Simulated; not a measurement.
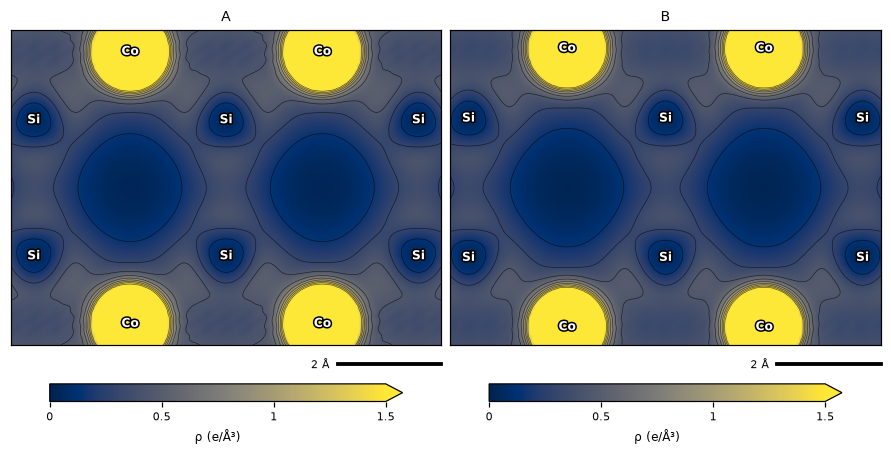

CoSi2. The valence electron density of two cells that differ in size, on the (011̄) plane of each (indices in the axes of the calculation cell), at one length scale and on one colour scale: B has 13.0 Å³ an atom and A 12.1.

The calculation used an electronic-structure code, DFT, PBE, PAW with the program's default frozen-core files, scalar-relativistic.

In a PAW calculation such maps are meaningful between the atoms, not at the nuclei.

The larger cell:

```
Co Si
1.0
     0.00000    2.69141    2.69141
     2.69141    0.00000    2.69141
     2.69141    2.69141    0.00000
Co Si
1 2
Direct
  0.00000 0.00000 0.00000
  0.25000 0.25000 0.25000
  0.75000 0.75000 0.75000
```

The smaller cell: a = 3.716 Å, b = 3.716 Å, c = 3.716 Å, α = 60.00°, β = 60.00°, γ = 60.00°.

What changes from the larger cell to the smaller?

Answer. From the larger cell to the smaller, the shortest Co–Si contact goes from 2.33 to 2.28 Å, and the density at its midpoint from 0.48 to 0.53 e/Å³; the pressure goes from −2.3 to 12 GPa.

Cost: two timed runs behind this (inputs of 3 atoms) took 6.5 s of wall time each, on one thread of Intel Xeon Platinum 8581C (Emerald Rapids). The hosts were shared with other jobs. The program was a development build.
